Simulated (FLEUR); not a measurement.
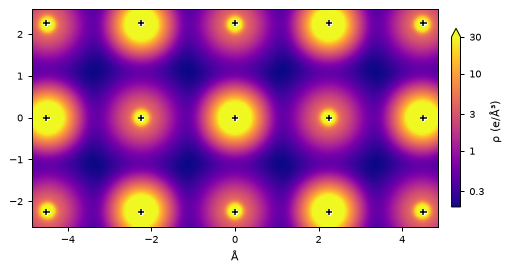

The electron density on a plane through atoms (crosses mark nuclei in the plane).

All numbers below come from FLEUR, Kohn-Sham DFT of a periodic cell, PBE, all-electron.

Candidates:
A. HfN, a = 4.51 Å, b = 4.51 Å, c = 4.51 Å, α = 90.00°, β = 90.00°, γ = 90.00°. Space group Fm-3m.
B. Ni, a = 2.77 Å, b = 2.77 Å, c = 2.77 Å, α = 90.00°, β = 90.00°, γ = 90.00°. Space group Im-3m; a cell that goes back to a database of computed crystals (as listed there, or changed since), not necessarily the ambient phase; spin-polarised.
C. TaN, a = 5.20 Å, b = 5.20 Å, c = 2.91 Å, α = 90.00°, β = 90.00°, γ = 120.00°. Space group P-62m.

**Which candidate gave the map?**

Candidate A: HfN on the (100) plane of the conventional cell, which holds Hf and N. Hf–N (2.26 Å): the density is about 0.49 e/Å³ at the midpoint. Hf–Hf (3.19 Å): the density is about 0.19 e/Å³ at the midpoint.

Timing: 3 timed runs behind this (PBE single point) needed 48 s to 12 min of wall time each, on one thread of Arm Neoverse V2 or Intel Xeon Platinum 8581C (Emerald Rapids). Launch command of the longest: `inpgen -f crystal.txt -profile fastHighL; fleur`. The hosts were shared with other jobs.
